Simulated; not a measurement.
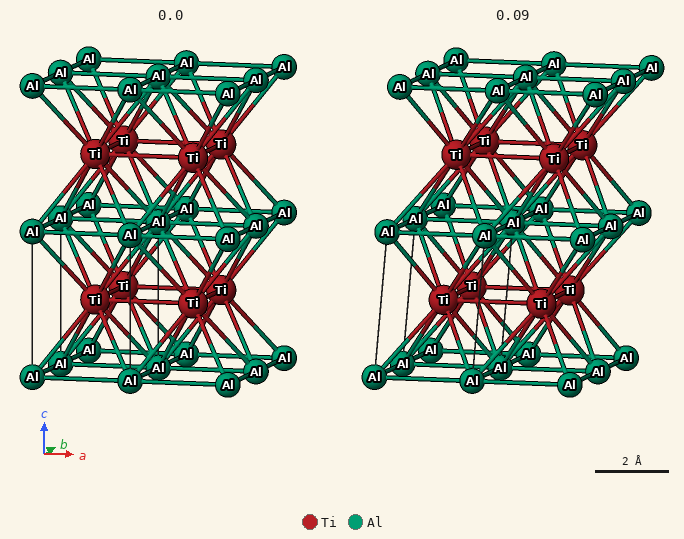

Crystalline TiAl (set up in P4/mmm), under shear of c along a (cell held, atoms fixed by symmetry), with energies (extrapolated to zero smearing) counted from the relaxed crystal, which is the row at zero. The picture shows the first and the last member. Style: ball-and-stick. Shown: the cell of the calculation, repeated 2 × 2 × 2 with one cell outlined, slightly off an axis.

Computed with an electronic-structure code: DFT PBEsol, scalar-relativistic, plane waves, PAW. (plane-wave cutoff 420 eV; k-point mesh 18 × 18 × 14; occupations gaussian; smearing width 0.1 eV; no spin polarisation)

```json
{"strain": "0.0", "energy (meV/atom)": "0.00", "a (Å)": "2.795", "c (Å)": "4.041"}
{"strain": "0.015", "energy (meV/atom)": "1.33", "a (Å)": "2.795", "c (Å)": "4.042"}
{"strain": "0.03", "energy (meV/atom)": "?", "a (Å)": "?", "c (Å)": "?"}
{"strain": "0.045", "energy (meV/atom)": "11.94", "a (Å)": "2.795", "c (Å)": "4.045"}
{"strain": "0.06", "energy (meV/atom)": "21.18", "a (Å)": "2.795", "c (Å)": "4.048"}
{"strain": "0.09", "energy (meV/atom)": "47.31", "a (Å)": "2.795", "c (Å)": "4.057"}
```

> Estimate the missing row from the others, and compare with the calculation.

A parabola through three neighbouring rows (0.0, 0.015, 0.045) gives, with Lagrange weights, (−0.3333)(0.00) + (1.0000)(1.33) + (0.3333)(11.94) = 5.31 meV/atom. The calculation gives 5.32 meV/atom (a = 2.795 Å, c = 4.043 Å). The estimate is 0.01 meV/atom too low. From the first member to the last: Al–Ti 2.826 → 2.920 Å, Al–Ti 2.826 → 2.741 Å.

The whole series:

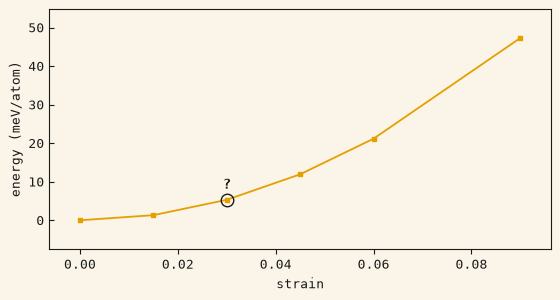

Cost: 6 of the runs behind this (PBEsol single point; inputs of 2 atoms) took 8.1 to 36 s of wall time each (median 30 s), on one thread of Arm Neoverse V1 or Intel Xeon Platinum 8259CL (Skylake/Cascade Lake). Launch command: `dft run input.yaml --threads 1 --pin off --max-ram 2560MiB --backend cpu --events-out ev --progress --plain --runs-dir out`. The hosts were shared, and the program was a development build.
